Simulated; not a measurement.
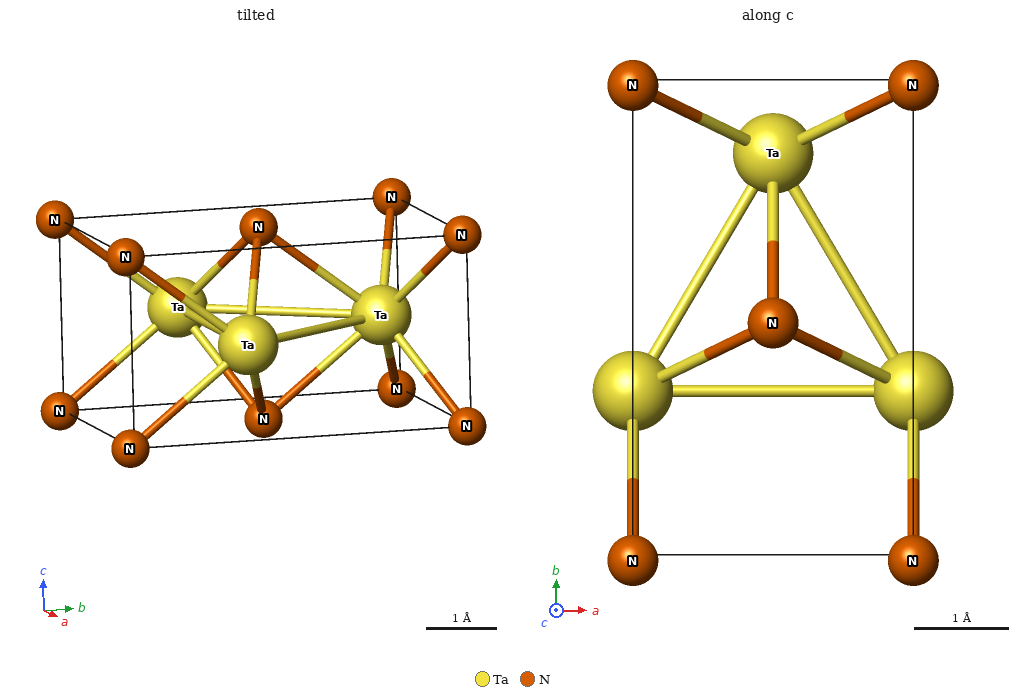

Structure drawing (ball-and-stick), viewed slightly off an axis and along the c axis. The parallelepiped is the conventional unit cell.

TaN, space group C2 (No. 5), a = 3.02 Å, b = 5.10 Å, c = 2.76 Å, α = 90.00°, β = 94.35°, γ = 90.00°.

Electronic-structure method: DFT PBEsol, scalar-relativistic, plane waves, PAW. Parameters: 420 eV cutoff, k-points about 0.17 Å⁻¹ apart, Gaussian smearing of 0.1 eV, no spin polarisation.

> Is the electronic structure metallic or gapped?

No gap: in this calculation bands cross the Fermi level.

> Under what pressure is the structure?

The computed pressure is 6.9 GPa (compressed: it would expand). The stress isn't hydrostatic: its largest component is 34.3 GPa in size.

Origin of the cell: a structure as deposited in the Crystallography Open Database. The cell was then strained or its atoms displaced on purpose. It was run through an electronic-structure code as a DFT input.

At this level of theory the cell isn't at rest (compressed, at 7 GPa and force components up to 1.4 eV/Å), so its distances can differ from those at equilibrium, the more so the softer the solid.

Cost: the PBEsol single point behind this (2 atoms in its input) needed 15 s of wall time on one thread (processor not recorded). The command was `dft run input.yaml --threads 1 --pin off --max-ram 1331MiB --backend cpu --events-out ev --progress --plain --runs-dir out`. The program was a development build.
